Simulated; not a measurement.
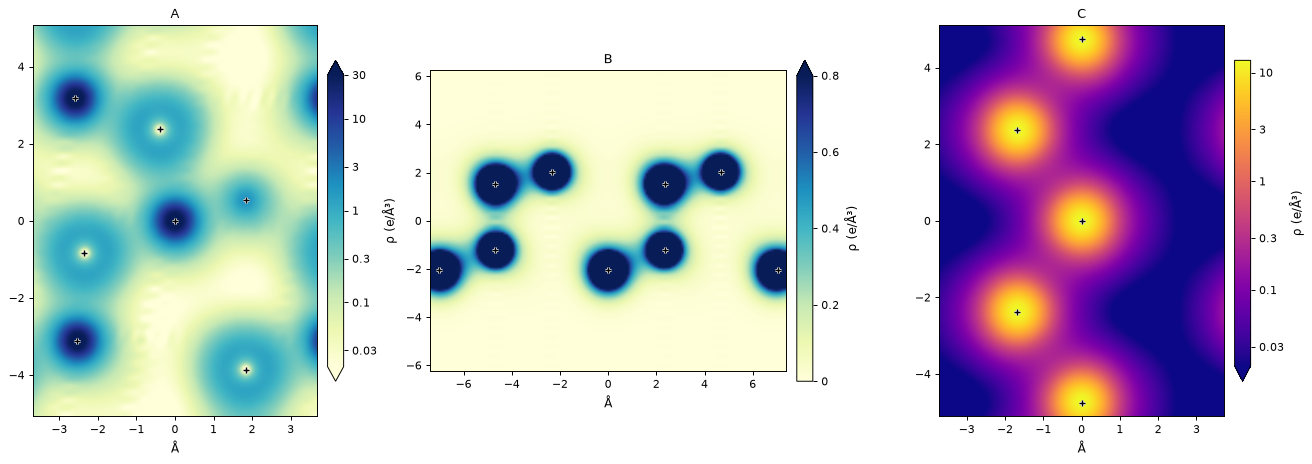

The valence charge density (pseudo) of 3 systems, each on a plane through atoms (crosses mark nuclei in the plane).

Computed with DFT PBE, scalar-relativistic, plane waves, PAW.

System 1: In, the (011) plane of the conventional cell. Space group Fd-3m.

```
CELL_PARAMETERS angstrom
6.73142 0.00000 0.00000
0.00000 6.73142 0.00000
0.00000 0.00000 6.73142
ATOMIC_POSITIONS crystal
In 0.00000 0.00000 0.00000
In 0.50000 0.50000 0.00000
In 0.50000 0.00000 0.50000
In 0.00000 0.50000 0.50000
In 0.25000 0.25000 0.25000
In 0.75000 0.75000 0.25000
In 0.75000 0.25000 0.75000
In 0.25000 0.75000 0.75000
```

System 2: Zn$_{9}$HS$_{9}$ (cell charge −1, with a compensating background) (cell with a defect), the (010) plane of the calculation cell. 

```cif
data_structure
_symmetry_space_group_name_H-M 'P 1'
_symmetry_Int_Tables_number 1
_cell_length_a 6.6618
_cell_length_b 6.6618
_cell_length_c 9.7067
_cell_angle_alpha 83.432
_cell_angle_beta 76.775
_cell_angle_gamma 60.000
_cell_volume 363.17
loop_
_atom_site_label
_atom_site_type_symbol
_atom_site_fract_x
_atom_site_fract_y
_atom_site_fract_z
_atom_site_occupancy
Zn1 Zn 0.60828 0.72470 0.00499 1
Zn2 Zn 0.33278 0.27517 0.00524 1
Zn3 Zn 0.05430 0.00023 0.00401 1
Zn4 Zn 0.44308 0.66107 0.67360 1
Zn5 Zn 0.10392 0.33945 0.67343 1
Zn6 Zn 0.78219 0.00024 0.67275 1
Zn7 Zn 0.22320 0.67047 0.33413 1
Zn8 Zn 0.89340 0.32996 0.33415 1
Zn9 Zn 0.55061 0.00018 0.34192 1
S1 S 0.58643 0.66520 0.25568 1
S2 S 0.25139 0.33519 0.25580 1
S3 S 0.91066 0.00020 0.25536 1
S4 S 0.14030 0.66712 0.58223 1
S5 S 0.80707 0.33341 0.58224 1
S6 S 0.46934 0.00021 0.59328 1
S7 S 0.36220 0.63135 0.91592 1
S8 S 0.99344 0.36904 0.91575 1
S9 S 0.73078 0.00012 0.91497 1
H1 H 0.31225 0.00029 0.06172 1
```

System 3: GaAs (slab), the (110) plane of the calculation cell, a cut from vacuum to vacuum. 

```cif
data_structure
_symmetry_space_group_name_H-M 'P 1'
_symmetry_Int_Tables_number 1
_cell_length_a 8.1252
_cell_length_b 8.1252
_cell_length_c 20.1464
_cell_angle_alpha 90.000
_cell_angle_beta 90.000
_cell_angle_gamma 120.000
_cell_volume 1151.85
loop_
_atom_site_label
_atom_site_type_symbol
_atom_site_fract_x
_atom_site_fract_y
_atom_site_fract_z
_atom_site_occupancy
As1 As 0.50000 0.00000 0.39709 1
As2 As 0.50000 0.50000 0.39709 1
As3 As 0.00000 0.00000 0.39709 1
As4 As 0.00000 0.50000 0.39709 1
Ga1 Ga 0.16667 0.83333 0.43826 1
Ga2 Ga 0.16667 0.33333 0.43826 1
Ga3 Ga 0.66667 0.83333 0.43826 1
Ga4 Ga 0.66667 0.33333 0.43826 1
As5 As 0.66667 0.83333 0.57497 1
As6 As 0.66667 0.33333 0.57497 1
As7 As 0.16667 0.83333 0.57497 1
As8 As 0.16667 0.33333 0.57497 1
Ga5 Ga 0.33333 0.66667 0.60011 1
Ga6 Ga 0.33333 0.16667 0.60011 1
Ga7 Ga 0.83333 0.66667 0.60011 1
Ga8 Ga 0.83333 0.16667 0.60011 1
```

> Match each panel to its system.

Panel A is system 2, Zn$_{9}$HS$_{9}$: the plane holds Zn, S and H. Zn–H (1.93 Å): the density is about 0.42 e/Å³ at the midpoint. Panel B is system 3, GaAs: the plane holds As and Ga. Ga–As (2.40 Å): the density is about 0.53 e/Å³ at the midpoint. Panel C is system 1, In: the plane holds In. In–In (2.91 Å): ρ at the midpoint is about 0.25 e/Å³.

Wall-clock times: PBE cell relaxation (2 atoms), 8.8 s on 2 threads; PBE relaxation (2 runs, 16 to 19 atoms), 24 to 43 s each on 4 threads. They ran on various Intel Xeon processors. Launch command of the longest: `dft run input.yaml --threads 4 --pin off --max-ram 12288MiB --backend cpu --events-out ev --progress --plain --runs-dir out`. Each time covers all that its run computed. The hosts were shared, so the times are rough. The program was a development build.
